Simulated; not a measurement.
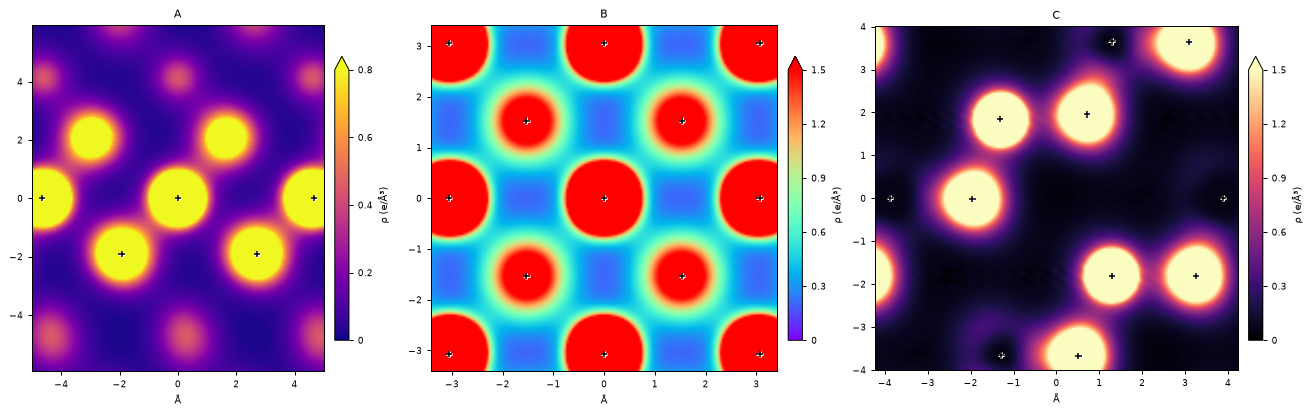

The valence pseudo-density of 3 systems, each on a plane through atoms (crosses mark nuclei in the plane).

The calculation used an electronic-structure code, DFT PBE, scalar-relativistic, plane waves, PAW.

System 1: HgTe, the (011̄) plane of the conventional cell. Space group P3₁21; a structure from a database of computed crystals, not necessarily the ambient phase.

```
CELL_PARAMETERS angstrom
4.65544 0.00000 0.00000
-2.32772 4.03173 0.00000
0.00000 0.00000 10.42319
ATOMIC_POSITIONS crystal
Hg 0.31614 0.31614 0.00000
Hg 0.00000 0.68386 0.66667
Hg 0.68386 0.00000 0.33333
Te 0.48557 0.48557 0.50000
Te 0.00000 0.51443 0.16667
Te 0.51443 0.00000 0.83333
```

System 2: TiC, the (011) plane of the calculation cell. Space group Fm-3m; a structure from a database of computed crystals, not necessarily the ambient phase; computed without spin polarisation.

```xyz
16
Lattice="0.0000 4.3328 -4.3328 4.3328 4.3328 0.0000 4.3328 0.0000 -4.3328" Properties=species:S:1:pos:R:3 pbc="T T T"
Ti    2.1664    0.0000   -2.1664
Ti    4.3328    2.1664   -2.1664
Ti    2.1664    2.1664   -4.3328
Ti    4.3328    4.3328   -4.3328
Ti    0.0000    0.0000    0.0000
Ti    2.1664    2.1664    0.0000
Ti    0.0000    2.1664   -2.1664
Ti    2.1664    4.3328   -2.1664
C     4.3328    4.3328   -2.1664
C     2.1664    2.1664   -2.1664
C     4.3328    6.4992   -4.3328
C     2.1664    4.3328   -4.3328
C     6.4992    4.3328   -4.3328
C     4.3328    2.1664   -4.3328
C     6.4992    6.4992   -6.4992
C     4.3328    4.3328   -6.4992
```

System 3: Al7Ga8SiN16 (cell with a defect), the (011̄) plane of the calculation cell. The program warned that a starting moment wasn't kept; spin-polarised, but the moments vanished.

Which map belongs to which system?

Panel A is system 1, HgTe: the plane holds Hg and Te. Hg–Te (2.72 Å): the density is about 0.45 e/Å³ at the midpoint. Panel B is system 2, TiC: the plane holds Ti and C. Ti–C (2.17 Å): ρ is about 0.51 e/Å³ halfway. Panel C is system 3, Al7Ga8SiN16: the plane holds Si, Al, Ga and N. Si–N (1.80 Å): ρ is about 0.98 e/Å³ halfway.

Wall-clock times: PBE single point (2 runs, 6 to 16 atoms), 8.4 to 38 s each on 1 to 4 threads; PBE relaxation (32 atoms), 57 s on 4 threads. They ran on AMD EPYC 7R43 (Zen 3) or Intel Xeon at 2.7 GHz. Launch command of the longest: `dft run input.yaml --threads 4 --pin off --max-ram 10240MiB --backend cpu --events-out ev --progress --plain --runs-dir out`. Each time covers all that its run computed. The hosts were shared with other jobs. The program was a development build.
